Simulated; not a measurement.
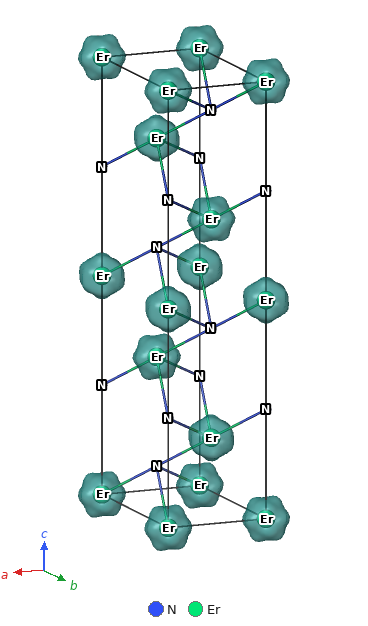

The picture shows: ErN. Isosurface of the spin density at +0.2 e/Å³ (teal), seen at an oblique angle. Sticks mark near contacts.

Space group Fm-3m (the run itself found R-3m); the SCF solution may not be the lowest one; Hubbard U of 5.6 eV on Er f only; spin-polarised.

The calculation used DFT, PBE+U, PAW, plane waves, scalar-relativistic.

> Where is the spin, and how is it ordered?

The largest spin moments sit on Er: +3.0 μB (×3) and +2.7 μB (×3) in one cell of 12 atoms, with smaller moments on other sites: N (up to +0.07 μB): parallel moments (a ferromagnetic arrangement) in this solution. The cell of the calculation (4 atoms) carries 6.0 μB of net spin moment.

The run behind this (4 atoms in its input) took 37 s of wall time on 2 threads of Intel Xeon Platinum 8259CL (Skylake/Cascade Lake), with a peak memory of 0.55 GiB. The host was shared, and the program was a development build.
